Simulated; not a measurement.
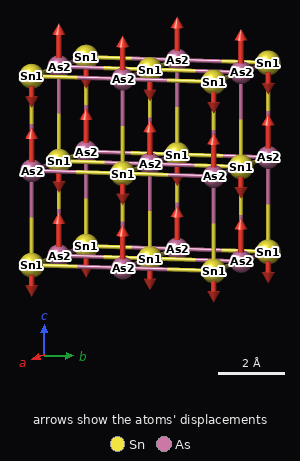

One vibrational mode of a crystal of SnAs at the zone centre. The red arrows are the displacements of the atoms (eigenvector over the root of the mass), of arbitrary overall length and sign. Style: ball-and-stick. Shown: the conventional cell (4 times the calculation's cell), slightly off an axis. Lengths and directions refer to the drawn axes.

Theory: DFT PBE, scalar-relativistic, plane waves, PAW.

Input
```yaml
crystal:
  lattice:
    - [0.0, 2.9043377557, 2.9043377557]
    - [2.9043377557, 0.0, 2.9043377557]
    - [2.9043377557, 2.9043377557, 0.0]
  atoms:
    - { symbol: Sn, position: [0.0, 0.0, 0.0] }
    - { symbol: As, position: [0.5, 0.5, 0.5] }
basis:
  ecutwfc: 420
kpoints:
  mp_grid: { grid: [16, 16, 16] }
hamiltonian:
  xc: pbe
scf:
  occupations: { method: fermi_dirac, width: 0.15 }
output:
  eigenvalues: true
phonons:
  method: dfpt
  eigenvectors: true
```

Run as
```bash
dft run input.yaml --threads 1 --pin off --max-ram 2560MiB --backend cpu --events-out ev --progress --plain --runs-dir out
```

The frequencies depend somewhat on the k-mesh and the smearing.

Question: Describe the mode and give its frequency.

Answer: This is the T₁u mode (triply degenerate; one member of the set is drawn) at 9.6 meV, the only optical level, infrared-active by symmetry. The As sublattice moves against the Sn sublattice, along c; it stretches the shortest As–Sn bonds (2.90 Å); the kinetic energy is shared as As 61 %, Sn 39 %. The crystal is a metal, so free carriers screen the infrared response.

Timing: a run of the PBE phonon calculation behind this took 90 s (wall time) on one thread of Arm Neoverse V2, with a peak memory of 1.2 GiB. The host was shared, and the program was a development build.
